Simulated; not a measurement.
# Na$_{2}$WO$_{4}$: what the fields show

Input

```
crystal:
  lattice:
    - [0.0, 4.56487, 4.56487]
    - [4.56487, 0.0, 4.56487]
    - [4.56487, 4.56487, 0.0]
  atoms:
    - { symbol: Na, position: [0.625, 0.625, 0.625] }
    - { symbol: Na, position: [0.125, 0.625, 0.625] }
    - { symbol: Na, position: [0.625, 0.625, 0.125] }
    - { symbol: Na, position: [0.625, 0.125, 0.625] }
    - { symbol: W, position: [0.0, 0.0, 0.0] }
    - { symbol: W, position: [0.25, 0.25, 0.25] }
    - { symbol: O, position: [0.887246, 0.887246, 0.887246] }
    - { symbol: O, position: [0.911738, 0.362754, 0.362754] }
    - { symbol: O, position: [0.887246, 0.887246, 0.338262] }
    - { symbol: O, position: [0.362754, 0.911738, 0.362754] }
    - { symbol: O, position: [0.338262, 0.887246, 0.887246] }
    - { symbol: O, position: [0.362754, 0.362754, 0.362754] }
    - { symbol: O, position: [0.887246, 0.338262, 0.887246] }
    - { symbol: O, position: [0.362754, 0.362754, 0.911738] }
basis:
  ecutwfc: 420
kpoints:
  mp_grid: { grid: [4, 4, 4] }
hamiltonian:
  xc: pbesol
scf:
  occupations: { method: gaussian, width: 0.02 }
output:
  forces: true
  stress: true
  eigenvalues: true
  write_density: true
  write_potential: true
  elf: true
  volumetric_format: npy
relax:
  adjacent_minimum: "off"
  f_tol: 0.005
  max_steps: 80
  cell: { stress_tol: 0.05 }
```

Command:

```sh
dft run input.yaml --threads 4 --pin off --max-ram 10240MiB --backend cpu --events-out ev --progress --plain --runs-dir out
```

Below, planes, directions and counts refer to the conventional cell (a = 9.11 Å, b = 9.11 Å, c = 9.11 Å, α = 90.00°, β = 90.00°, γ = 90.00°).

The fields are those of the relaxed geometry.

Space group Fd-3m.

All numbers below come from DFT PBEsol, scalar-relativistic, plane waves, PAW.

The density is the valence pseudo-density of a PAW calculation; it isn't the true density close to the nuclei.

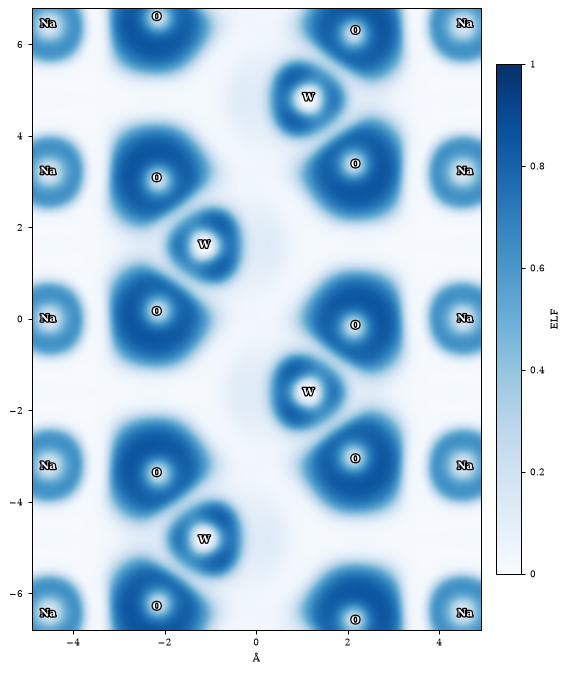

Figure 1. Electron localisation function on the (101) plane of the conventional cell.

Question: Read the bonding off the picture.

Answer: The section cuts through Na, W and O sites.
W–O (1.79 Å): the ELF peaks at about 0.75 in the valence shell of O, 0.5 Å from its nucleus, and drops to about 0.30 between the two atoms.
Na–O (2.39 Å): the ELF peaks at about 0.85 in the valence shell of O, 0.6 Å from its nucleus, and is about 0.10 at the midpoint (a largely ionic contact).
The features right at Na and W lie inside the PAW spheres, where the map follows smoothed inner orbitals and isn't to be read closely.

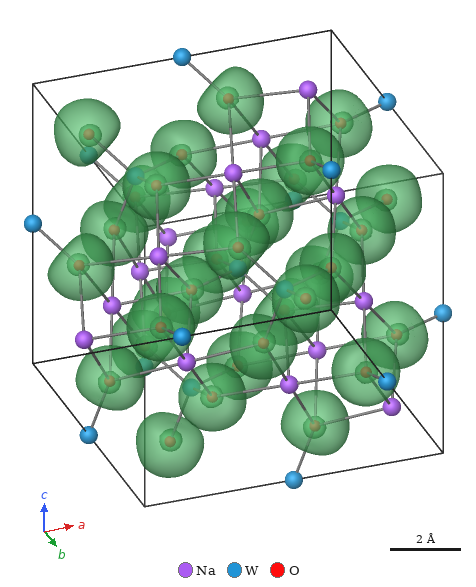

Figure 2. Isosurface of the electron localisation function at 0.65 (green), seen at an oblique angle. Only the valence region is drawn (cores and ρ < 0.01 e/Å³ removed). Sticks mark near contacts.

Question: Where are the electrons localised?

Answer: At this value the surface marks out 32 regions wrapped around O (the valence shell of each), counted in one cell of 56 atoms. Regions shared between cells count once.

Question: Does the calculation make it a metal, or give it a gap?

Answer: It is gapped, with a Kohn–Sham gap of 5.0 eV on the k-point mesh, an upper bound to the gap of this method.

Cost: a run of the PBEsol cell relaxation behind this (14 atoms in its input) took 9.1 s on 4 threads of Arm Neoverse V1, with a peak memory of 0.65 GiB. The host was shared, and the program was a development build.
